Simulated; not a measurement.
System: Ag (slab).

Input

```
crystal:
  lattice:
    - [2.9341770114, 0.0, 0.0]
    - [-1.4670885057, 2.5410718311, 0.0]
    - [0.0, 0.0, 24.5981558394]
  atoms:
    - { symbol: Ag, position: [0.3333333333, 0.6666666667, 0.3049009059] }
    - { symbol: Ag, position: [0.6666666667, 0.3333333333, 0.402450453] }
    - { symbol: Ag, position: [0.3333333333, 0.6666666667, 0.5] }
    - { symbol: Ag, position: [0.6666666667, 0.3333333333, 0.597549547] }
    - { symbol: Ag, position: [0.3333333333, 0.6666666667, 0.6950990941] }
basis:
  ecutwfc: 420
kpoints:
  mp_grid: { grid: [12, 12, 1] }
hamiltonian:
  xc: pbe
scf:
  occupations: { method: gaussian, width: 0.1 }
output:
  forces: true
  stress: true
  eigenvalues: true
  write_density: true
  write_potential: true
  elf: true
  volumetric_format: npy
efield:
  axis: 3
  dipole_correction: true
  ramp_width: 0.04
```

Command:

```sh
dft run input.yaml --threads 1 --pin off --max-ram 2560MiB --backend cpu --events-out ev --progress --plain --runs-dir out
```

Computed without spin polarisation.

The calculation used an electronic-structure code, DFT PBE, scalar-relativistic, plane waves, PAW.

What will maps of the valence pseudo-density and electron localisation function show?

Answer. Ag–Ag (2.93 Å): the density is about 0.2 e/Å³ at the midpoint; the ELF is about 0.15 at the midpoint (no shared electron pair shows on this line).

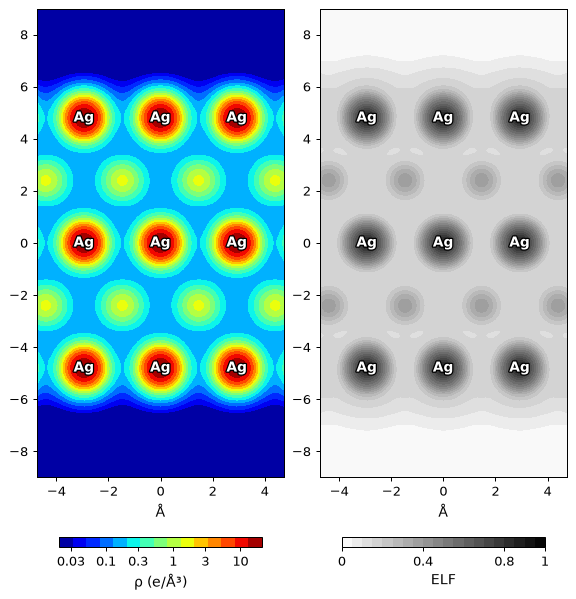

Computed valence pseudo-density and electron localisation function on the (100) plane of the calculation cell, a cut from vacuum to vacuum, in this order. Atoms just off the plane (Ag, 0.8 Å away) can leave unmarked features too.

The density is the valence pseudo-density of a PAW calculation; it isn't the true density close to the nuclei.

The PBE single point behind this (5 atoms in its input) took 23 s on one thread of Intel Xeon Platinum 8259CL (Skylake/Cascade Lake), with a peak memory of 0.51 GiB. The host was shared, and the program was a development build.
